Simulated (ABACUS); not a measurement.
Geometry relaxation, with input and output: Au (part 1 of 3)

System: Au (Fm-3m, 1 atom in the cell).
Method: Kohn-Sham DFT of a periodic cell, PBEsol, PseudoDojo NC SR 0.4.1 PBE standard, no spin polarisation (ABACUS 3.10.1).

The structure derives from an entry of the Crystallography Open Database.

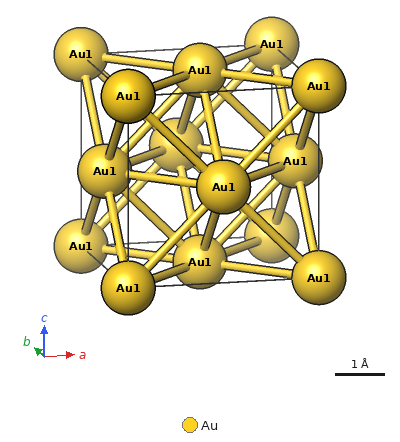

Figure 1. The structure as given in the input (ball-and-stick view of the cell 4 times as large as that of the calculation, set on its symmetry axes, seen slightly off an axis; atoms are numbered from 1 in the order of the input).

## Input
```
INPUT_PARAMETERS
suffix              Au
calculation         cell-relax
basis_type          lcao
pseudo_dir          ./
orbital_dir         ./
symmetry            1
dft_functional      pbesol
ecutwfc             100
pseudo_rcut         10
nspin               1
nbands              14
ks_solver           genelpa
smearing_method     fd
smearing_sigma      0.00367493
scf_thr             1e-07
scf_nmax            100
mixing_type         broyden
mixing_beta         0.7
cal_force           1
cal_stress          1
out_mul             1
relax_nmax          40
force_thr_ev        0.01
relax_method        cg
out_stru            1
stress_thr          0.2
```

## File STRU
```
ATOMIC_SPECIES
Au 196.9666 Au.upf

NUMERICAL_ORBITAL
Au_confined-atom_7au_3s2p2d1f.orb

LATTICE_CONSTANT
1.8897261246

LATTICE_VECTORS
0.0000000000 2.0350000000 2.0350000000
2.0350000000 0.0000000000 2.0350000000
2.0350000000 2.0350000000 0.0000000000

ATOMIC_POSITIONS
Direct

Au
0.0
1
0.0000000000 0.0000000000 0.0000000000 1 1 1
```

## File KPT
```
K_POINTS
0
Gamma
10 10 10 0 0 0
```

Hardware: 4 threads of Intel Xeon @ 2.50GHz (Skylake/Cascade Lake), 64 GiB of memory available, shared host.

Launch command:
```bash
OMP_NUM_THREADS=1 mpirun -np 4 abacus > log
```

## What the program printed
```
ABACUS v3.10.1

               Atomic-orbital Based Ab-initio Computation at UStc

 ------------------------------------------------------------------------------------

 READING GENERAL INFORMATION
                           global_out_dir = OUT.Au/
                           global_in_card = INPUT
                               pseudo_dir = ./
                              orbital_dir = ./
                                    DSIZE = 4
                                    GSIZE = 1

 READING UNITCELL INFORMATION
                                    ntype = 1
                  lattice constant (Bohr) = 1.88973
              lattice constant (Angstrom) = 1

 READING ATOM TYPE 1
                               atom label = Au
                      L=0, number of zeta = 3
                      L=1, number of zeta = 2
                      L=2, number of zeta = 2
                      L=3, number of zeta = 1
             number of atom for this type = 1

                        TOTAL ATOM NUMBER = 1
DIRECT COORDINATES
    atom                   x                   y                   z     mag                  vx                  vy                  vz
taud_Au1            0.0000000000        0.0000000000        0.0000000000  0.0000        0.0000000000        0.0000000000        0.0000000000

                          Volume (Bohr^3) = 113.742
                             Volume (A^3) = 16.8548

 Lattice vectors: (Cartesian coordinate: in unit of a_0)
                   +0              +2.035              +2.035
               +2.035                  +0              +2.035
               +2.035              +2.035                  +0
 Reciprocal vectors: (Cartesian coordinate: in unit of 2 pi/a_0)
              -0.2457             +0.2457             +0.2457
              +0.2457             -0.2457             +0.2457
              +0.2457             +0.2457             -0.2457
 The esolver type has been set to : ksdft_lcao

                PAO radial cut off (Bohr) = 10

 Read in pseudopotential file is Au.upf
                     pseudopotential type = NC
          exchange-correlation functional = PBE
                 nonlocal core correction = 1
                        valence electrons = 19
                                     lmax = 3
                           number of zeta = 4
                     number of projectors = 7
                           L of projector = 0
                           L of projector = 0
                           L of projector = 1
                           L of projector = 1
                           L of projector = 2
                           L of projector = 2
                           L of projector = 3
 XC functional updated to : pbesol
          exchange-correlation functional = PBESOL
     initial pseudo atomic orbital number = 10

 SETUP THE ELECTRONS NUMBER
            electron number of element Au = 19
      total electron number of element Au = 19
            AUTOSET number of electrons:  = 19
                           occupied bands = 10
                                   NLOCAL = 26
                                   NBANDS = 14
                                   NBANDS = 14
                                   NLOCAL = 26

%%%%%%%%%%%%%%%%%%%%%%%%%%%%%%%%%%%%%%%%%%%%%%%%%%%%%%%%%%%%%%%%%%%%%%%%%%%%%%%%%%%%%%%%%%%%%%%%%%%%%%%%%%
 Warning: the number of valence electrons in pseudopotential > 11 for Au: [Xe] 4f14 5d10 6s1
 Pseudopotentials with additional electrons can yield (more) accurate outcomes, but may be less efficient.
 If you're confident that your chosen pseudopotential is appropriate, you can safely ignore this warning.
%%%%%%%%%%%%%%%%%%%%%%%%%%%%%%%%%%%%%%%%%%%%%%%%%%%%%%%%%%%%%%%%%%%%%%%%%%%%%%%%%%%%%%%%%%%%%%%%%%%%%%%%%%

 SETUP THE PLANE WAVE BASIS
 energy cutoff for charge/potential (unit:Ry) = 400
            fft grid for charge/potential = [ 36, 36, 36 ]
                        fft grid division = [ 3, 3, 3 ]
        big fft grid for charge/potential = [ 12, 12, 12 ]
                                     nbxx = 432
                                     nrxx = 11664

 SETUP PLANE WAVES FOR CHARGE/POTENTIAL
                    number of plane waves = 15353
                         number of sticks = 817

 PARALLEL PW FOR CHARGE/POTENTIAL
     PROC   COLUMNS(POT)             PW
        1            205           3839
        2            204           3838
        3            204           3839
        4            204           3837
 --------------- sum -------------------
        4            817          15353
                            number of |g| = 201
                                  max |g| = 35.9797
                                  min |g| = 0.181106

----------- Double Check Mixing Parameters Begin ------------
mixing_type: broyden
mixing_beta: 0.7
mixing_gg0: 1
mixing_gg0_min: 0.1
mixing_ndim: 8
----------- Double Check Mixing Parameters End ------------

 LATTICE VECTORS: (CARTESIAN COORDINATE: IN UNIT OF A0)
                   +0              +2.035              +2.035
               +2.035                  +0              +2.035
               +2.035              +2.035                  +0
                       right hand lattice = 1
                                   NORM_A = 2.87792
                                   NORM_B = 2.87792
                                   NORM_C = 2.87792
                           ALPHA (DEGREE) = 60
                           BETA  (DEGREE) = 60
                           GAMMA (DEGREE) = 60

 The lattice vectors have been changed (STRU_SIMPLE.cif)

(for optimal symmetric configuration:)
                             BRAVAIS TYPE = 3
                     BRAVAIS LATTICE NAME = 03. Cubic F (face-centered)
                                    ibrav = 3
                                    IBRAV = 3
                                  BRAVAIS = FACE CENTERED CUBIC
                       LATTICE CONSTANT A = 4.07
Original cell was already a primitive cell.
                        ROTATION MATRICES = 48
              PURE POINT GROUP OPERATIONS = 48
                   SPACE GROUP OPERATIONS = 48
                              POINT GROUP = O_h
               POINT GROUP IN SPACE GROUP = O_h

 SETUP K-POINTS
                                    nspin = 1
                   Input type of k points = Monkhorst-Pack(Gamma)
                                   nkstot = 1000
                       right hand lattice = 1
(for reciprocal lattice: )
                             BRAVAIS TYPE = 2
                     BRAVAIS LATTICE NAME = 02. Cubic I (body-centered)
                                    ibrav = 2
                       right hand lattice = 1
(for k-lattice: )
                             BRAVAIS TYPE = 2
                     BRAVAIS LATTICE NAME = 02. Cubic I (body-centered)
                                    ibrav = 2
                       right hand lattice = 1
                        ROTATION MATRICES = 48
                               nkstot_ibz = 47
K-POINTS REDUCTION ACCORDING TO SYMMETRY
     IBZ    DIRECT_X    DIRECT_Y    DIRECT_Z  WEIGHT  ibz2bz
       1  0.00000000  0.00000000  0.00000000  0.0010       0
       2  0.10000000  0.10000000  0.10000000  0.0080       1
       3  0.20000000  0.20000000  0.20000000  0.0080       2
       4  0.30000000  0.30000000  0.30000000  0.0080       3
       5  0.40000000  0.40000000  0.40000000  0.0080       4
       6  0.50000000  0.50000000  0.50000000  0.0040       5
       7  0.10000000  0.10000000  0.00000000  0.0060      11
       8  0.20000000  0.20000000  0.10000000  0.0240      12
       9  0.30000000  0.30000000  0.20000000  0.0240      13
      10  0.40000000  0.40000000  0.30000000  0.0240      14
      11  0.50000000  0.50000000  0.40000000  0.0240      15
      12  0.50000000  0.40000000  0.40000000  0.0240      16
      13  0.40000000  0.30000000  0.30000000  0.0240      17
      14  0.30000000  0.20000000  0.20000000  0.0240      18
      15  0.10000000  0.10000000  0.20000000  0.0120      19
      16  0.20000000  0.20000000  0.00000000  0.0060      22
      17  0.30000000  0.30000000  0.10000000  0.0240      23
      18  0.40000000  0.40000000  0.20000000  0.0240      24
      19  0.50000000  0.50000000  0.30000000  0.0240      25
      20 -0.40000000  0.40000000  0.40000000  0.0240      26
      21  0.50000000  0.30000000  0.30000000  0.0240      27
      22  0.40000000  0.20000000  0.20000000  0.0120      28
      23  0.30000000  0.30000000  0.00000000  0.0060      33
      24  0.40000000  0.40000000  0.10000000  0.0240      34
      25  0.50000000  0.50000000  0.20000000  0.0240      35
      26 -0.30000000  0.40000000  0.40000000  0.0240      36
      27 -0.40000000  0.30000000  0.30000000  0.0120      37
      28  0.40000000  0.40000000  0.00000000  0.0060      44
      29  0.50000000  0.50000000  0.10000000  0.0240      45
      30 -0.20000000  0.40000000  0.40000000  0.0120      46
[... 17 further k points ...]

                               nkstot now = 47
[... K-POINTS DIRECT COORDINATES: 47 rows ...]

           k-point number in this process = 47
       minimum distributed K point number = 47
[... stars of the k points ...]

[... K-POINTS CARTESIAN COORDINATES: 47 rows ...]

[... K-POINTS DIRECT COORDINATES: 47 rows ...]

 SETUP PLANE WAVES FOR WAVE FUNCTIONS
     energy cutoff for wavefunc (unit:Ry) = 100
              fft grid for wave functions = [ 36, 36, 36 ]
                    number of plane waves = 2685
                         number of sticks = 253

 PARALLEL PW FOR WAVE FUNCTIONS
     PROC   COLUMNS(POT)             PW
        1             63            671
        2             63            671
        3             64            673
        4             63            670
 --------------- sum -------------------
        4            253           2685

 SET NONLOCAL PSEUDOPOTENTIAL PROJECTORS
 max number of nonlocal projetors among all species is 7

 -------------------------------------------
 STEP OF RELAXATION : 1
 -------------------------------------------

 SETUP SEARCHING RADIUS FOR PROGRAM TO SEARCH ADJACENT ATOMS
                  longest orb rcut (Bohr) = 7
   longest nonlocal projector rcut (Bohr) = 1.62
                     search radius (Bohr) = 17.2
              searching radius is (Bohr)) = 17.2
         searching radius unit is (Bohr)) = 1.89
                         PeriodicBoundary = 1
                        Radius(unit:lat0) = 9.12
                                   glayer = [ 5, 5, 5 ]
                             glayer_minus = [ 4, 4, 4 ]

Find the coordinate range of the input atom(unit:lat0).
                                  min_tau = [ -16.3, -16.3, -16.3 ]
                                  max_tau = [ 16.3, 16.3, 16.3 ]
                                BoxNumber = [ 9, 9, 9 ]

 SETUP EXTENDED REAL SPACE GRID FOR GRID INTEGRATION
                          real space grid = [ 36, 36, 36 ]
                 big cell numbers in grid = [ 12, 12, 12 ]
             meshcell numbers in big cell = [ 3, 3, 3 ]
                        extended fft grid = [ 19, 19, 19 ]
                dimension of extened grid = [ 51, 51, 51 ]
                            UnitCellTotal = 125
              Atom number in sub-FFT-grid = 1
    Local orbitals number in sub-FFT-grid = 26
                                ParaV.nnr = 15717
                                 init_chg = atomic

 LCAO ALGORITHM --------------- ION=   1  ELEC=   1--------------------------------

 Density error is 0.0521501049625
----------------------------------------------------------
     Energy           Rydberg                 eV
----------------------------------------------------------
 E_KohnSham     -295.9966645441      -4027.2412267948
 E_Harris       -299.3549288064      -4072.9327561511
 E_Fermi        1.5851610186         21.5672221009
----------------------------------------------------------

 LCAO ALGORITHM --------------- ION=   1  ELEC=   2--------------------------------

 Density error is 0.0207576784747
----------------------------------------------------------
     Energy           Rydberg                 eV
----------------------------------------------------------
 E_KohnSham     -296.0200485461      -4027.5593824642
 E_Harris       -294.5179467614      -4007.1222392161
 E_Fermi        1.5101973945         20.5472896696
----------------------------------------------------------

 LCAO ALGORITHM --------------- ION=   1  ELEC=   3--------------------------------

 Density error is 0.00346999383943
----------------------------------------------------------
     Energy           Rydberg                 eV
----------------------------------------------------------
 E_KohnSham     -296.0236118087      -4027.6078631384
 E_Harris       -296.0436724559      -4027.8808022460
 E_Fermi        1.5305514229         20.8242204329
----------------------------------------------------------

 LCAO ALGORITHM --------------- ION=   1  ELEC=   4--------------------------------

 Density error is 0.00013446278498
----------------------------------------------------------
     Energy           Rydberg                 eV
----------------------------------------------------------
 E_KohnSham     -296.0236137599      -4027.6078896853
 E_Harris       -296.0245603977      -4027.6207693541
 E_Fermi        1.5296376638         20.8117881032
----------------------------------------------------------

 LCAO ALGORITHM --------------- ION=   1  ELEC=   5--------------------------------

 Density error is 3.31167763076e-05
----------------------------------------------------------
     Energy           Rydberg                 eV
----------------------------------------------------------
 E_KohnSham     -296.0236137555      -4027.6078896261
 E_Harris       -296.0220405564      -4027.5864851541
 E_Fermi        1.5295785741         20.8109841463
----------------------------------------------------------

 LCAO ALGORITHM --------------- ION=   1  ELEC=   6--------------------------------

 Density error is 5.55257473646e-07
----------------------------------------------------------
     Energy           Rydberg                 eV
----------------------------------------------------------
 E_KohnSham     -296.0236137587      -4027.6078896701
 E_Harris       -296.0236317172      -4027.6081340079
 E_Fermi        1.5296046746         20.8113392614
----------------------------------------------------------

 LCAO ALGORITHM --------------- ION=   1  ELEC=   7--------------------------------

 Density error is 3.82282084681e-08
----------------------------------------------------------
     Energy           Rydberg                 eV
----------------------------------------------------------
 E_KohnSham     -296.0236137587      -4027.6078896699
 E_KS(sigma->0) -296.0234457380      -4027.6056036301
 E_Harris       -296.0236110924      -4027.6078533931
 E_band         -14.9859966032       -203.8949440119
 E_one_elec     -80.5350533644       -1095.7356144898
 E_Hartree      51.4536661646        700.0630428281
 E_xc           -51.7429142401       -703.9984647914
 E_Ewald        -215.1989762772      -2927.9322811372
 E_entropy(-TS) -0.0003360415        -0.0045720796
 E_descf        0.0000000000         0.0000000000
 E_exx          0.0000000000         0.0000000000
 E_Fermi        1.5296043328         20.8113346110
----------------------------------------------------------

 charge density convergence is achieved
 final etot is -4027.6078897 eV
 EFERMI = 20.811334611 eV

 STATE ENERGY(eV) AND OCCUPATIONS    NSPIN == 1
[... levels at 47 further k points ...]

 correction force for each atom along direction 1 is 6.14882e-14
 correction force for each atom along direction 2 is 1.33228e-13
 correction force for each atom along direction 3 is 2.26306e-15
------------------------------------------------------------------------------------------
 TOTAL-FORCE (eV/Angstrom)
------------------------------------------------------------------------------------------
                       Au1         0.0000000000         0.0000000000         0.0000000000
------------------------------------------------------------------------------------------
```
